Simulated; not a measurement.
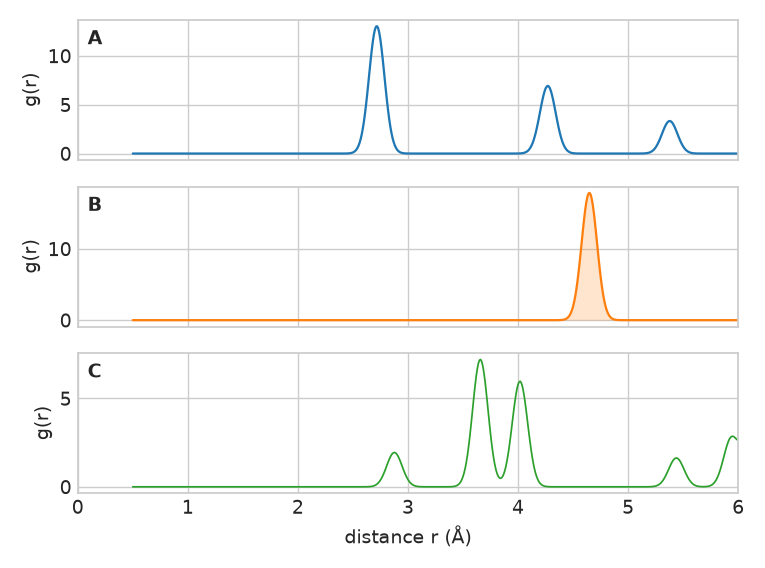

Partial pair correlation functions g(r) computed from the static structure of Sb2Pd, each distance broadened by a Gaussian of σ = 0.07 Å. Basis of the simulation: the end point of a relaxation with the program, DFT, PAW plane waves, pbe.

```cif
data_structure
_symmetry_space_group_name_H-M 'P 1'
_symmetry_Int_Tables_number 1
_cell_length_a 6.5693
_cell_length_b 6.5693
_cell_length_c 6.5693
_cell_angle_alpha 90.000
_cell_angle_beta 90.000
_cell_angle_gamma 90.000
_cell_volume 283.50
loop_
_atom_site_label
_atom_site_type_symbol
_atom_site_fract_x
_atom_site_fract_y
_atom_site_fract_z
_atom_site_occupancy
Pd1 Pd 0.00000 0.00000 0.00000 1
Pd2 Pd 0.50000 0.00000 0.50000 1
Pd3 Pd 0.50000 0.50000 0.00000 1
Pd4 Pd 0.00000 0.50000 0.50000 1
Sb1 Sb 0.37324 0.37324 0.37324 1
Sb2 Sb 0.12676 0.62676 0.87324 1
Sb3 Sb 0.87324 0.12676 0.62676 1
Sb4 Sb 0.62676 0.87324 0.12676 1
Sb5 Sb 0.62676 0.62676 0.62676 1
Sb6 Sb 0.87324 0.37324 0.12676 1
Sb7 Sb 0.12676 0.87324 0.37324 1
Sb8 Sb 0.37324 0.12676 0.87324 1
```

Question: Which pair of elements belongs to which panel?

Answer: panel A is Pd–Sb (first distance 2.72 Å); panel B is Pd–Pd (first distance 4.65 Å); panel C is Sb–Sb (first distance 2.88 Å).

Question: Give the first two coordination shells of each pair (distances closer than 0.12 Å counted as one shell; neighbours averaged over all atoms of the first element).

Answer:
```
 pair  first shell (Å)  neighbours in it  second shell (Å)  neighbours in the second
Pd–Sb             2.72       6 Sb per Pd         4.25–4.28                         8
Pd–Pd             4.65      12 Pd per Pd  beyond the range                         –
Sb–Sb             2.88       1 Sb per Sb              3.66                         6
```

Run time: the run behind this (12 atoms in its input) took 2.1 min on 2 threads of Arm Neoverse V1, with a peak memory of 0.83 GiB. The command was `dft run input.yaml --threads 2 --pin off --max-ram 3584MiB --backend cpu --events-out ev --progress --plain --runs-dir out`. The host was shared with other jobs. The program was a development build.
